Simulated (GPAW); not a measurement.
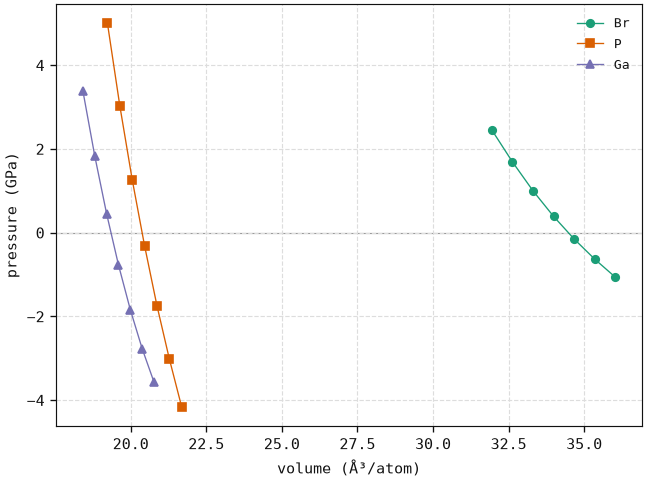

Plotted: pressure against volume, with one curve for each element, for Br, Ga and P (all in space group Cmce (No. 64)).

Calculation (GPAW 26.7.0): PAW DFT in plane waves, on a grid or in atomic orbitals, no spin polarisation; energies at scaled volumes of the given cell, shape and fractions fixed, counted from the fit's minimum, third-order Birch-Murnaghan fit. Level: PBEsol.

- occupations: Fermi–Dirac
- smearing width: 0.05 eV
- potentials: PAW data sets made by gpaw setup for the functional
- wave cutoff: 600 eV

Settings that differ: Br: k mesh 7×7×3; P: k mesh 8×8×6; Ga: k mesh 7×7×6.

### Order the curves by fitted equilibrium volume, smallest first.

Ga 19.342, P 20.380, Br 34.490 Å³/atom.

### Order the curves by fitted bulk modulus, smallest first.

Br 26.7, Ga 61.1, P 76.3 GPa.

### For Br: read off the course of the pressure.

It falls from 2.45 GPa at volume 31.95 Å³/atom to −1.06 GPa at 36.03 Å³/atom, and changes sign near 34.48 Å³/atom.

### For P: how does the pressure vary with volume?

It falls from 5.00 GPa at volume 19.23 Å³/atom to −4.16 GPa at 21.69 Å³/atom, and changes sign near 20.38 Å³/atom.

### For Ga: how does the pressure vary with volume?

It falls from 3.38 GPa at volume 18.42 Å³/atom to −3.57 GPa at 20.77 Å³/atom, and changes sign near 19.35 Å³/atom.

Caveats: the atomic fractions, and in a volume scan the shape, are frozen while scaling, which makes layered, chain and framework solids too stiff.

Timing: 3 timed runs behind this (PBEsol equation of state; inputs of 4 atoms) took 2.7 to 6.7 min of wall time each, on 1 to 4 threads or MPI ranks of various AMD EPYC, Arm Neoverse and Intel Xeon processors. The hosts were shared with other jobs.
